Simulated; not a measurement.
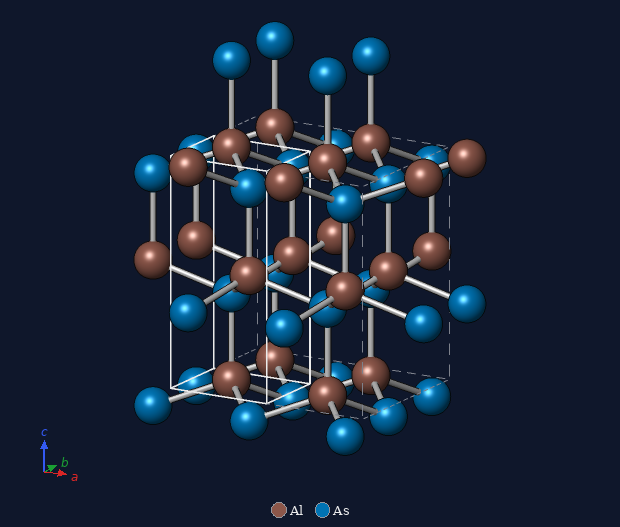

AlAs (space group P6_3mc, No. 186): coordinates from a relaxation at a target pressure of 8 GPa with DFT r2SCAN, scalar-relativistic, plane waves, PAW.

Bonds are taken as Al–As below 2.7 Å. Simplification: prune 0- and 1-connected atoms, fold 2-connected ones into links.

Question: What kind of net remains, and which atoms are its nodes?

Answer: A uninodal 4-connected, three-periodic net: Al and As are 4-connected nodes.

Question: Which named net is it?

Answer: It is the lon net, known from lonsdaleite, wurtzite and tridymite.

Question: Is the net interpenetrated?

Answer: It is a single net, without interpenetration.

Question: Give the point symbol of each node (shortest cycle at each angle).

Answer: Al and As: 6⁶.

Question: How many nodes does the smallest cycle have?

Answer: Six.

The simplified net, drawn on the atoms' positions. Nodes are coloured by element. Short stubs are edges that leave the cut-out.

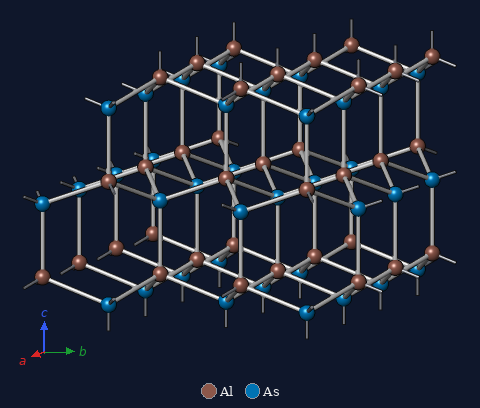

Cost: the run behind this (4 atoms in its input) took 18 s of wall time on one thread of Intel Xeon 6975P-C (Granite Rapids), with a peak memory of 0.58 GiB. The host was shared, so the time is rough. The program was a development build.
